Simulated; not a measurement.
Take the following structure.

```
CELL_PARAMETERS angstrom
3.43352 0.00000 0.00000
-1.71676 2.97351 0.00000
0.00000 0.00000 5.41473
ATOMIC_POSITIONS crystal
Mn 0.33333 0.66667 0.99994
Mn 0.66667 0.33333 0.49994
O 0.33333 0.66667 0.38649
O 0.66667 0.33333 0.88649
```

Q: Interpret the file: composition, symmetry and coordination.

A: The material is MnO. It takes space group P6_3mc (No. 186) on a primitive hexagonal lattice. Type of structure: wurtzite. With Z = 2, the cell contains 2 Mn, 2 O. The polyhedra are MnO4 tetrahedra; they share corners. Each Mn has four O in a tetrahedral arrangement at 2.08 to 2.09 Å. O is surrounded by four Mn in a tetrahedral arrangement at 2.08 to 2.09 Å. The bonds build a three-dimensional framework.

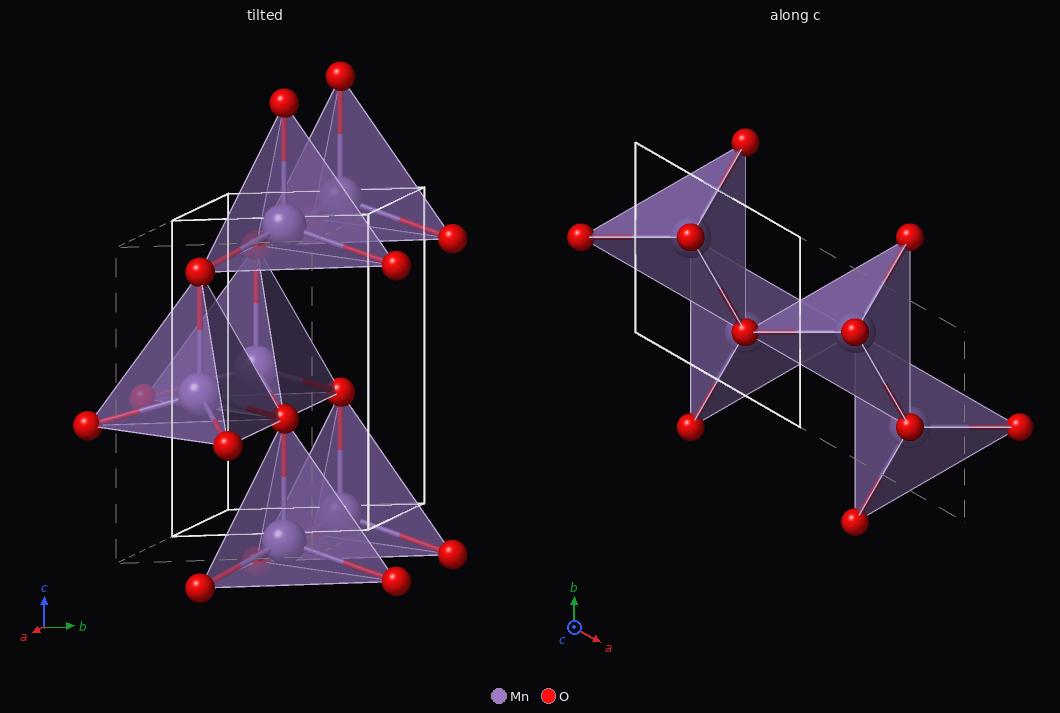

View slightly off an axis and along the c axis, drawn as a polyhedral model. The drawing covers 2×1×1 cells, and the solid lines enclose one conventional unit cell. Some atoms of the next cells are drawn as well. Colours: manganese light purple, oxygen red.

The structure comes from a structure based on an entry of the Crystallography Open Database. It is drawn as it came out of a relaxation with DFT PBE, scalar-relativistic, plane waves, PAW.
